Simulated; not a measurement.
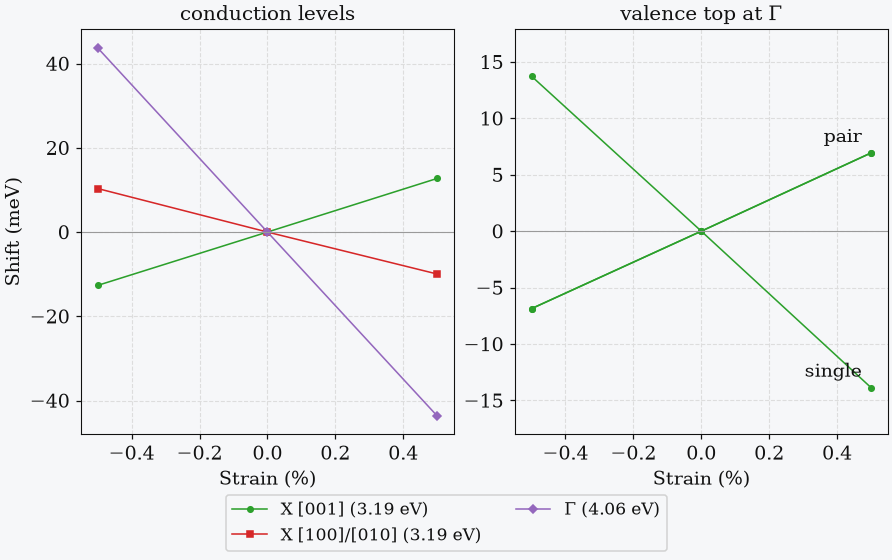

Shifts of the lowest conduction level at the points named, against the centre of the valence top at Γ (unstrained energies in the legend), and the splitting of that top about its centre. Directions are on the cubic axes.

System: zincblende AlN, space group F-43m, 2 atoms in the primitive cell, in a cell relaxed beforehand; cubic a = 4.377 Å. Here the cell is stretched along z by ±0.5 %, with x and y held, and the atoms are carried along without relaxing. Level of theory: PBEsol, built-in PAW set, no spin polarisation, no spin-orbit coupling, 8×8×8 k mesh, 420 eV cutoff, fixed occupations.

Question: How fast does each conduction level move?

Answer: For each 1 % of strain: +25 meV at X [001], −20 meV at X [100]/[010] and −87 meV at Γ.

Question: What shear deformation potential follows for the X valleys?

Answer: For the X valleys E[001] − E[100] = Ξu (εzz − εxx), and the splitting is +46 meV for 1 %, so Ξu = 4.6 eV.

Question: How does the valence top split?

Answer: The threefold valence top splits at 41 meV for each 1 % of strain; under tension the single level lies below the pair. With E(single) − E(pair) = 3b (εzz − εxx), b = −1.38 eV.

The PAW data sets were made with another functional. LDA, GGA and most meta-GGA functionals understate gaps. The usual form of AlN is wurtzite. Spin-orbit coupling, left out here, splits this threefold top even without strain.

Run times: 3 timed runs behind this (inputs of 2 atoms) needed 1.2 to 1.9 s of wall time each, on one thread of Arm Neoverse V1. Launch command: `dft run input.yaml --threads 1 --pin off --max-ram 3072MiB --backend cpu --events-out ev --progress --plain --runs-dir out`. The hosts were shared, so the times are rough. The program was a development build.
